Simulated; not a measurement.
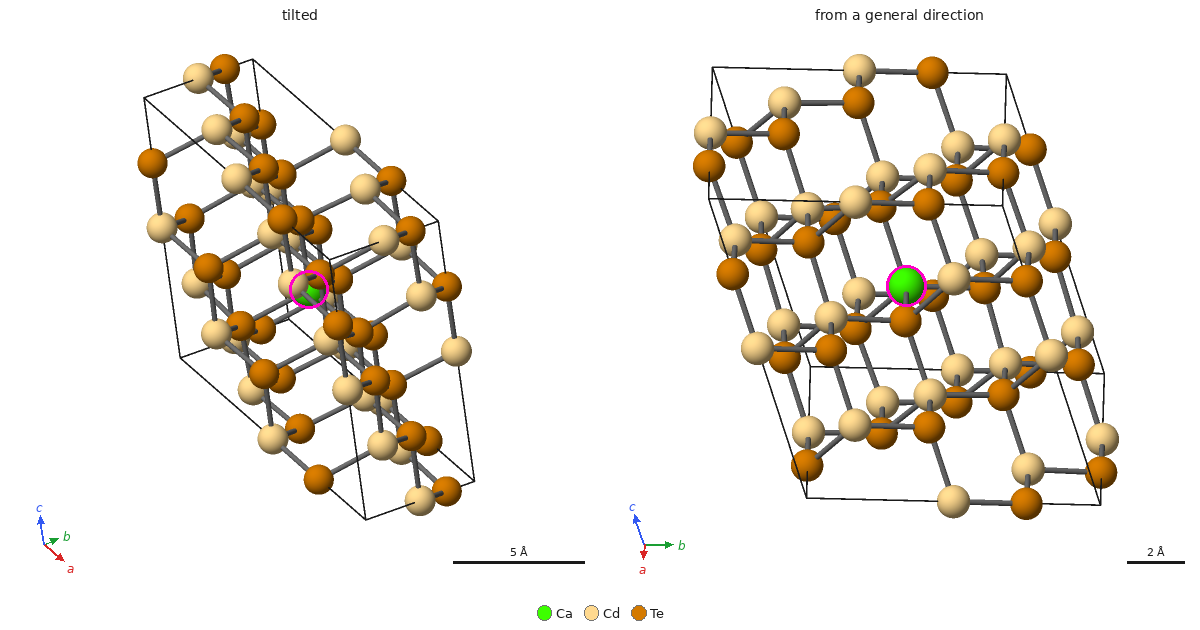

This ball-and-stick model is shown slightly off an axis and from a general direction. Atoms at the boundary of the supercell (the box) are drawn once for each face, edge or corner they touch. The host is CdTe, in a cell of 32 sites, and the cell is neutral. A ring marks the defect's site.

> Identify the point defect.

Calcium on a cadmium site (a substitutional impurity). It is bonded to four Te in a tetrahedral arrangement at about 3.0 Å.

The atoms were relaxed in the host's cell with DFT PBEsol, scalar-relativistic, plane waves, PAW.

Run time: the PBEsol relaxation behind this (32 atoms in its input) took 74 s (wall time) on 8 threads of Arm Neoverse V2, with a peak memory of 3.6 GiB. The machine was shared, and the program was a development build.
